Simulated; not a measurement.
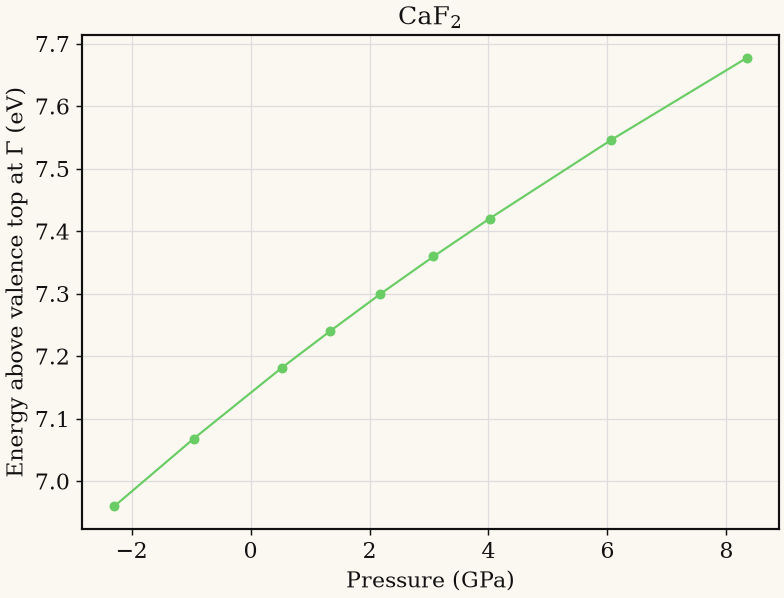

Lowest conduction level at Γ, counted from the valence-band top at X.

System: fluorite-type CaF2, space group Fm-3m (No. 225), 3 atoms in the primitive cell. The cell is scaled uniformly. Level of theory: PBE, built-in PAW set, no spin polarisation, no spin-orbit coupling, 8×8×8 k mesh, 420 eV cutoff, Fermi-Dirac smearing of 0.02 eV.

Q: How does this level move from −2.3 GPa to 8.3 GPa?

A: Γ rises by 0.72 eV.

Q: What is the pressure coefficient?

A: A straight line through the points has a slope of +67 at Γ (meV per GPa). The points bend away from straight lines by up to 0.03 eV, so these are means over the range.

The values:
| pressure | Γ (eV) | volume (Å³/atom) |
| --- | --- | --- |
| −2.3 GPa | 6.96 | 14.40 |
| −1.0 GPa | 7.07 | 14.13 |
| 0.5 GPa | 7.18 | 13.85 |
| 1.3 GPa | 7.24 | 13.72 |
| 2.2 GPa | 7.30 | 13.58 |
| 3.1 GPa | 7.36 | 13.45 |
| 4.0 GPa | 7.42 | 13.31 |
| 6.1 GPa | 7.55 | 13.04 |
| 8.3 GPa | 7.68 | 12.77 |

LDA, GGA and most meta-GGA functionals understate gaps.

Run times: 9 timed runs behind this (inputs of 3 atoms) took 1.6 to 11 s of wall time each (median 1.6 s), on one thread of Arm Neoverse V2 or Intel Xeon Platinum 8488C (Sapphire Rapids). The hosts were shared with other jobs. The program was a development build.
